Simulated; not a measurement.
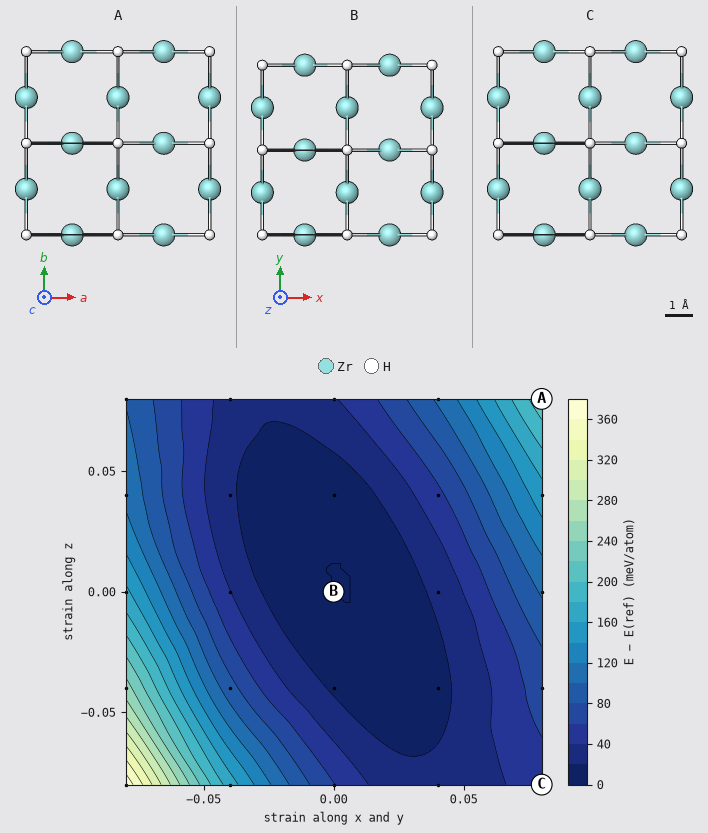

Energy scan for a crystal of ZrH (P4_2/mmc), in which the cell is strained equally along x and y and separately along z, with the atoms kept at their fractional coordinates. x, y and z are the Cartesian axes of the input. The map is interpolated between the computed points (dots). The lettered frames are marked on it. A ball-and-stick model of the cell of the calculation, repeated 2 × 2 × 1 with one cell outlined, seen along the c axis.

Method: DFT r2SCAN, scalar-relativistic, plane waves, PAW. Settings: plane-wave cutoff 500 eV; k-point mesh 14 × 14 × 10; occupations gaussian; smearing width 0.15 eV; no spin polarisation. Energies (free energies at the smearing named) are counted from the cell as listed in its source, which wasn't relaxed.

**Where is the lowest point of the map, and what else does it tell?**

In pairs of (strain along x and y; strain along z): the lowest computed point lies at (0.000, 0.000) (0 meV/atom), the highest at (−0.080, −0.080) (375 meV/atom). The valley is tilted: raising the in-plane strain is made harder by raising the strain along z. Over the ranges scanned the energy rises more along the first axis, the in-plane strain. The pressure runs from −17.6 GPa at (0.080, 0.080) to 49.1 GPa at (−0.080, −0.080). The frames lie at A (0.080, 0.080): 214 meV/atom, B (0.000, 0.000): 0 meV/atom, C (0.080, −0.080): 49 meV/atom.

The computed points:

Rows: strain along x and y; columns: strain along z; values in meV/atom.

|  | −0.080 | −0.040 | 0.000 | 0.040 | 0.080 |
| --- | --- | --- | --- | --- | --- |
| −0.080 | 375 | 250 | 165 | 116 | 99 |
| −0.040 | 171 | 89 | 41 | 24 | 33 |
| 0.000 | 61 | 17 | 0 | 8 | 39 |
| 0.040 | 25 | 16 | 25 | 55 | 103 |
| 0.080 | 49 | 69 | 103 | 151 | 214 |

Timing: 25 of the runs behind this (r2SCAN single point; inputs of 4 atoms) took 9.8 to 24 s of wall time each (median 14 s), on one thread of Arm Neoverse V2 or virtual AMD Turin (Zen 5). Launch command: `dft run input.yaml --threads 1 --pin off --max-ram 2560MiB --backend cpu --events-out ev --progress --plain --runs-dir out`. The hosts were shared with other jobs. The program was a development build.
